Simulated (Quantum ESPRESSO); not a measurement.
**Na₃N: 7 runs along one coordinate**

System: Na₃N (P6/mmm, 4 atoms in the cell).
Method: Kohn-Sham DFT of a periodic cell, PBE, SSSP 1.3 efficiency PBE, no spin polarisation (Quantum ESPRESSO 7.5).

The 7 runs differ only in the geometry, by an even scaling of the cell at fixed fractional positions. The structure derives from a Materials Project entry.

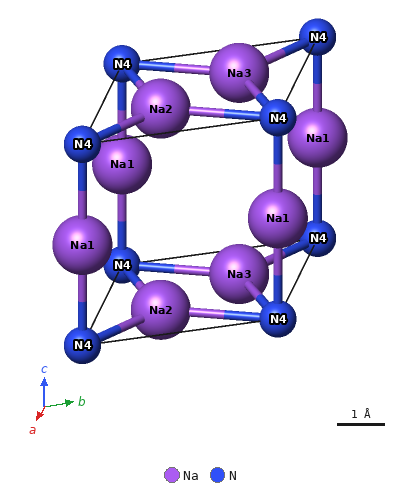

Figure 1. The structure of run 4 (ball-and-stick view of the cell of the calculation, seen at an oblique angle; atoms are numbered from 1 in the order of the input). An atom can appear more than once, as a periodic image.

**Input of run 4**
```
&CONTROL
  calculation = 'scf'
  prefix = 'pwscf'
  outdir = './tmp'
  pseudo_dir = './pseudo'
  tprnfor = .true.
  tstress = .true.
  disk_io = 'nowf'
/
&SYSTEM
  ibrav = 0
  nat = 4
  ntyp = 2
  ecutwfc = 60
  ecutrho = 480
  nbnd = 24
  occupations = 'smearing'
  smearing = 'fd'
  degauss = 0.00367493
/
&ELECTRONS
  conv_thr = 8d-10
  electron_maxstep = 120
  mixing_beta = 0.5
/
ATOMIC_SPECIES
Na    22.9898 na_pbe_v1.5.uspp.F.UPF
N     14.0070 N.pbe-n-radius_5.UPF
CELL_PARAMETERS angstrom
   4.4849522742    0.0000000000    0.0000000000
  -2.2424761371    3.8840826042    0.0000000000
   0.0000000000    0.0000000000    4.7592360000
ATOMIC_POSITIONS crystal
Na     0.0000000000    0.0000000000    0.5000000000
Na     0.6666666667    0.3333333333    0.0000000000
Na     0.3333333333    0.6666666667    0.0000000000
N      0.0000000000    0.0000000000    0.0000000000
K_POINTS automatic
7 7 6 0 0 0
```

Command:
```bash
OMP_NUM_THREADS=1 pw.x -in pw.in > pw.out
```

Run 5 differs from it as follows:
```diff
-   4.4849522742    0.0000000000    0.0000000000
-  -2.2424761371    3.8840826042    0.0000000000
-   0.0000000000    0.0000000000    4.7592360000
+   4.5146548105    0.0000000000    0.0000000000
+  -2.2573274053    3.9098057552    0.0000000000
+   0.0000000000    0.0000000000    4.7907550378
```

**Results, with one run withheld**

```tsv
run	volume per atom (Å³)	free energy per atom, from the lowest run given (meV)	pressure (GPa)
1	19.483	7.38	1.88
2	19.897	3.26	1.18
3	20.312	0.85	0.55
4	20.726	0.00	−0.02
5	21.141	?	?
6	21.555	2.34	−0.99
7	21.970	5.27	−1.40
```

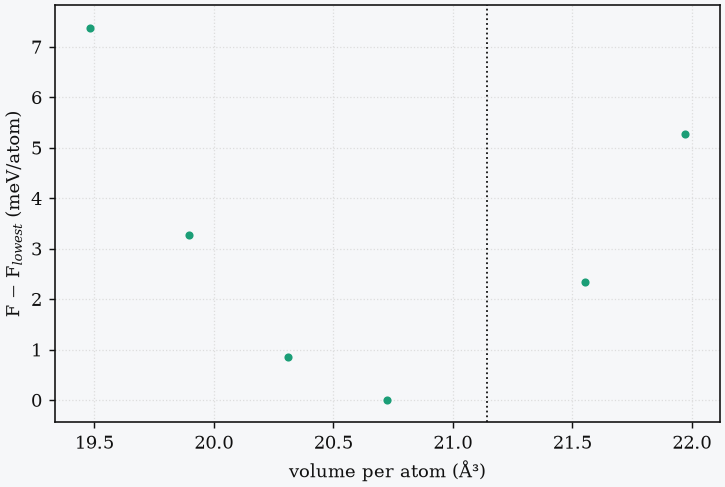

Figure 2. Free energy per atom of the runs given; the dotted line marks run 5.

Fit the runs given and predict run 5.

A cubic polynomial in V^(−2/3) (the Birch–Murnaghan form), fitted to the 6 runs given, misses them by under 0.01 meV per atom. With x = V^(−2/3) − 0.13296 Å⁻², it reads F = 0.072641 + 264.62 x + 2.2279e+05 x² + 2.4038e+05 x³ (meV per atom). At run 5 it gives 0.54 meV per atom, and the run itself gives 0.54. The slope of the fit gives a pressure −dF/dV of −0.46 GPa there, and the run prints −0.53 GPa. The two needn't agree exactly: the fit is approximate, and the printed stress carries an error of its own. The fit has its minimum at 20.765 Å³ per atom, where V d²F/dV² gives 26.7 GPa. Cell shape and fractional positions are held, so this is the stiffness under even scaling; the relaxed bulk modulus wasn't computed.

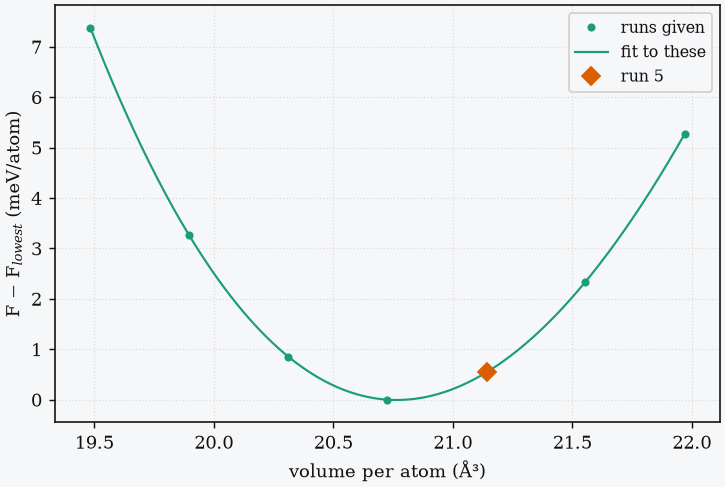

Figure 3. The fit and the withheld run.

**Some lines of the output (run 5)**
```
[...]
     total energy              =    -306.13962744 Ry
     total energy              =    -306.14930735 Ry
     total energy              =    -306.14669011 Ry
     total energy              =    -306.14669375 Ry
     total energy              =    -306.14730777 Ry
     total energy              =    -306.14730972 Ry
     total energy              =    -306.14731499 Ry
     total energy              =    -306.14731524 Ry
     total energy              =    -306.14731522 Ry
     the Fermi energy is     2.6136 ev
!    total energy              =    -306.14731522 Ry
     The total energy is F=E-TS. E is the sum of the following terms:
     Computing stress (Cartesian axis) and pressure
          total   stress  (Ry/bohr**3)                   (kbar)     P=       -5.27
```

Timing: 7 timed runs behind this (PBE single point; inputs of 4 atoms) took 69 to 77 s of wall time each (median 71 s), on one thread of Intel Xeon Platinum 8488C (Sapphire Rapids). The hosts were shared with other jobs, which can slow a run.
